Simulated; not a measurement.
The structure in question:

```xyz
12
Lattice="5.0563 0.0000 0.0000 0.0000 5.0563 0.0000 0.0000 0.0000 7.0245" Properties=species:S:1:pos:R:3 pbc="T T T"
Si    1.0396    1.0396    0.0000
Si    1.4885    3.5678    5.2684
Si    3.5678    1.4885    1.7561
Si    4.0167    4.0167    3.5123
O     2.9985    3.7476    4.7330
O     2.0578    1.3087    1.2208
O     3.7476    2.9985    2.2915
O     1.2194    4.5859    6.4892
O     1.3087    2.0578    5.8037
O     0.4704    3.8369    4.0476
O     4.5859    1.2194    0.5353
O     3.8369    0.4704    2.9769
```

### What crystal do these data define?

The formula is SiO2. Space group: P4_32_12 (No. 96). Lattice: primitive tetragonal. With Z = 4, the cell contains 4 Si, 8 O. Each Si atom is coordinated by four O in a tetrahedral arrangement at 1.61 Å. About every O there are two Si in a bent arrangement at 1.61 Å. The bonds build a three-dimensional framework.

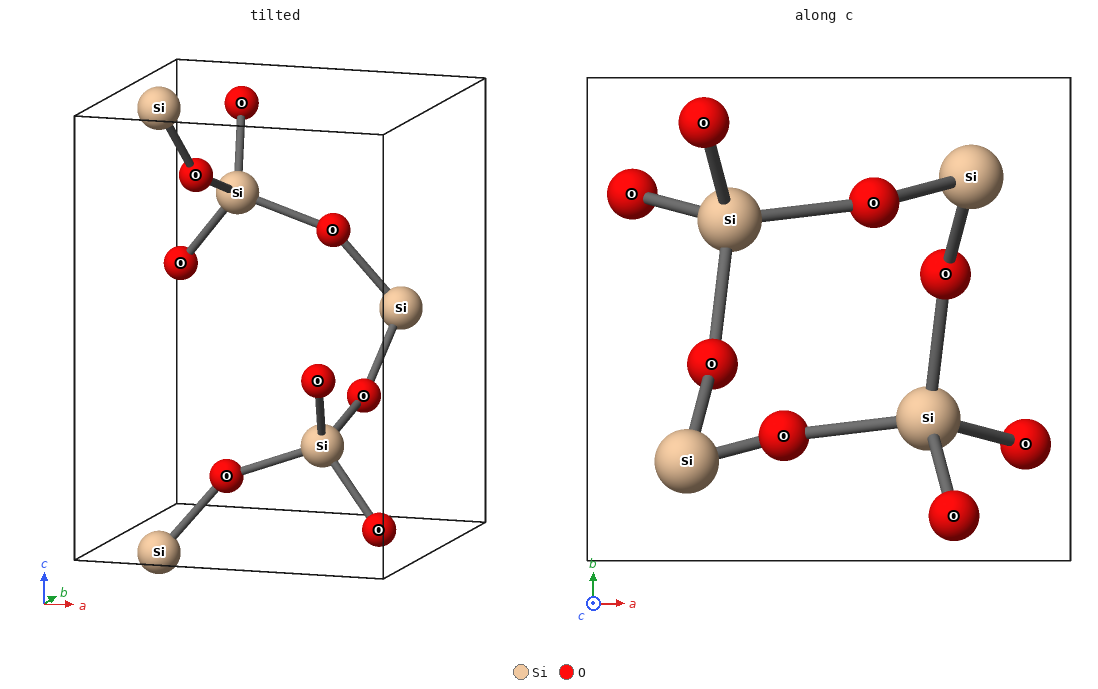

Ball-and-stick representation of a periodic structure, projected slightly off an axis and along the c axis. The outline marks the conventional unit cell.

The cell started as a structure listed in the Materials Project. Later steps of the study changed the cell or its atoms. A calculation with the program used it as input.

Cost: the run behind this (12 atoms in its input, 3 SCF iterations) took 61 s on 2 threads of Arm Neoverse V2, with a peak memory of 0.75 GiB. Command: `dft run input.yaml --threads 2 --pin off --max-ram 5120MiB --backend cpu --events-out ev --progress --plain --runs-dir out`. The host was shared, so the time is rough. The program was a development build.
